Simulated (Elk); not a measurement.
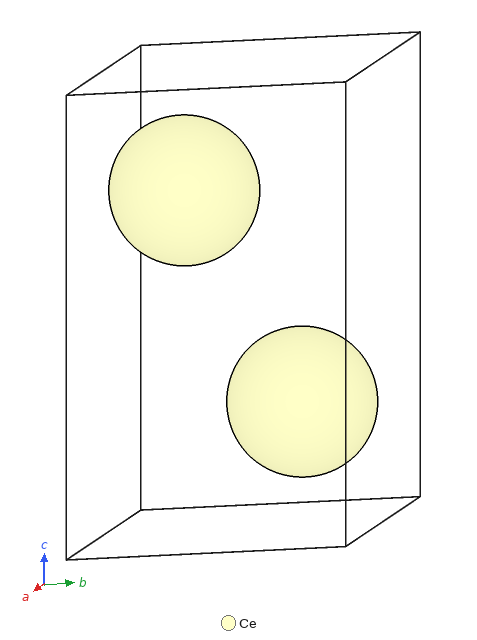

Crystal structure, spheres-only style, seen slightly off an axis. One conventional unit cell is framed, with atoms on its boundary repeated.

**Give the number of atoms in the outlined cell.**

2 (cerium), counting shared atoms by their share.

**Lattice type?**

Primitive hexagonal.

**Which textbook structure type do you recognise?**

Hexagonal close-packed (Mg type).

The initial geometry was a structure as deposited in the Crystallography Open Database. Earlier steps of the study may have refined or changed the cell and positions. A calculation with Elk used it as input.

Run time: the Elk run behind this (2 atoms in its input) took 6.8 min of wall time on one thread (processor not recorded).
